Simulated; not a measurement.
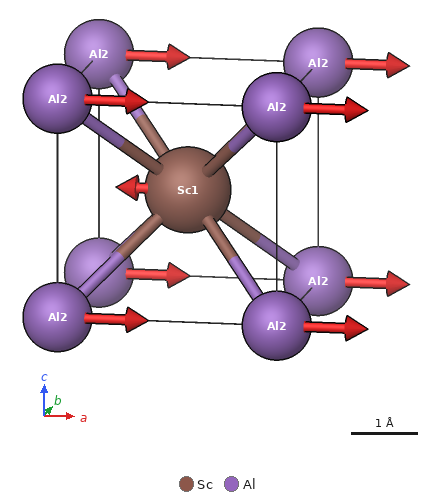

One vibrational mode of crystalline ScAl at the zone centre. Displacements are drawn as red arrows; their common scale and sign are arbitrary. A ball-and-stick model of the cell of the calculation, seen slightly off an axis.

These are results of DFT PBE, scalar-relativistic, plane waves, PAW, not measurements. (plane-wave cutoff 420 eV; k-point mesh 12 × 12 × 12; occupations fermi dirac; smearing width 0.15 eV; no spin polarisation)

The frequencies depend somewhat on the k-mesh and the smearing.

Describe the mode and give its frequency.

This is the T₁u mode (triply degenerate; one member of the set is drawn) at 8.34 THz, the only optical level, infrared-active by symmetry. The Al sublattice moves against the Sc sublattice, along a; the kinetic energy is shared as Al 62 %, Sc 38 %. The crystal is a metal, so free carriers screen the infrared response.

The PBE phonon run behind this needed 4.9 min on 2 threads of AMD EPYC 7R43 (Zen 3), with a peak memory of 1.4 GiB. Launch command: `dft run input.yaml --threads 2 --pin off --max-ram 7168MiB --backend cpu --events-out ev --progress --plain --runs-dir out`. The host was shared, and the program was a development build.
